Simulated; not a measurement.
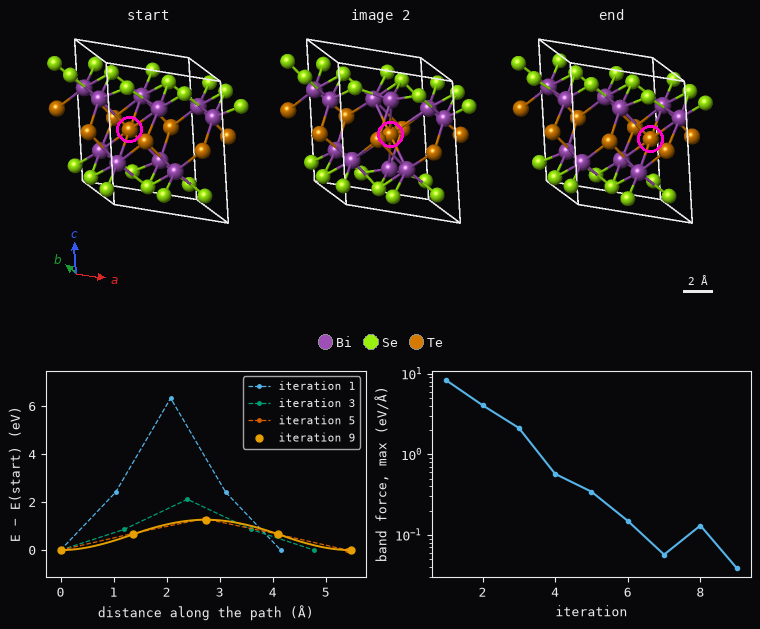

A nudged-elastic-band calculation for a defect cell of composition Bi8Te3Se8 with a Te vacancy (19 atoms in the cell). Images are numbered from 0 (start) to 4 (end). The plot follows the band through its iterations. A ball-and-stick model of the simulation cell (origin moved), seen slightly off an axis. The moving atom is ringed, with any periodic copies. Bonds to atoms that aren't drawn are left out.

Method: DFT, PAW plane waves, PBE. Set-up: plane-wave cutoff 420 eV; k-point mesh 2 × 2 × 2; Fermi-Dirac smearing 0.05 eV; 3 movable images; climbing image; force threshold 0.1 eV/Å; iteration limit 40.

**Judge this run.**

The run is converged, with reservations. The band converged in 9 iterations. The largest component of the band force went from 8.3 to 0.039 eV/Å. The climbing image converged on the top of the path. Its curvatures weren't checked. The force threshold of 0.1 eV/Å is loose, so the barrier is approximate. The first iteration put the highest image at 6.34 eV. The two ends have the same energy, and the highest point, image 2, lies 1.27 eV above the start.

Limits of the set-up: the periodic images lie only 8.4 Å apart, so the values are limited by the cell's size.

Cost: 3.7 min on 4 threads of AMD EPYC 9R45 96-Core Processor (Zen 5), on a shared host, peak memory 4.1 GiB.
